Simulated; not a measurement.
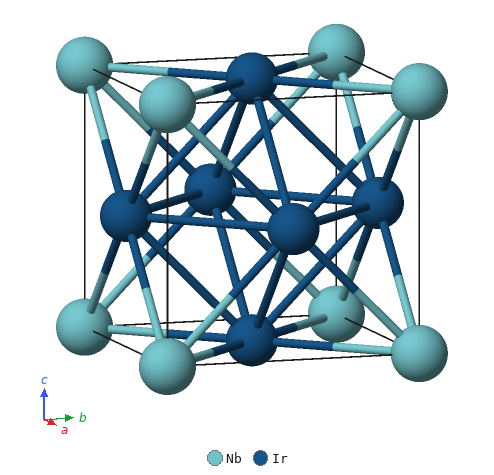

This ball-and-stick model is shown slightly off an axis. The edges of the conventional unit cell are marked. Cell: a = 3.92 Å, b = 3.92 Å, c = 3.92 Å, α = 90.00°, β = 90.00°, γ = 90.00°.

The structure comes from a structure as deposited in the Crystallography Open Database. Earlier steps of the study may have refined or changed the cell and positions. A calculation with the program used it as input.

In words:

Answer. Its composition is NbIr$_{3}$. Space group: Pm-3m (No. 221). Lattice: primitive cubic. The structure is of the kind named Cu₃Au (L1₂) type. The cell holds 4 atoms (1 Nb, 3 Ir), Z = 1. Nb bonds to twelve Ir in a cuboctahedral arrangement at about 2.8 Å. Ir is coordinated by eight Ir and four Nb in a cuboctahedral arrangement (about 2.8 Å to Ir, 2.8 Å to Nb). The bonds build a three-dimensional framework.

All computed values are from DFT PBE, scalar-relativistic, plane waves, PAW. Settings: 420 eV cutoff, 12×12×12 k-mesh, Gaussian smearing of 0.1 eV, no spin polarisation.

Predict the gap.

Answer. No gap: in this calculation bands cross the Fermi level.

How charged are the atoms, by the Bader scheme?

Answer. Nb +1.57 e; Ir -0.52 e.

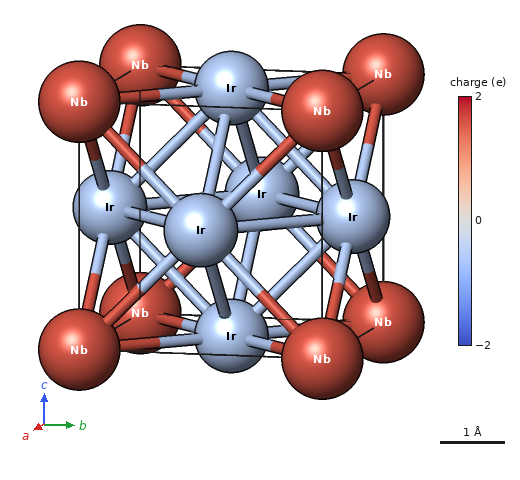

The atoms coloured by those charges. The run's cell of 4 atoms is drawn.

Does the calculation find this structure at rest?

Answer. Yes. All forces vanish to within 0.01 eV/Å. The pressure is 0.0 GPa, close to zero.

Cost: the PBE single point behind this (4 atoms in its input) took 34 s of wall time on one thread of AMD EPYC 9R45 (Zen 5). The command was `dft run input.yaml --threads 1 --pin off --max-ram 2560MiB --backend cpu --events-out ev --progress --plain --runs-dir out`. The host was shared, so the time is rough. The program was a development build.
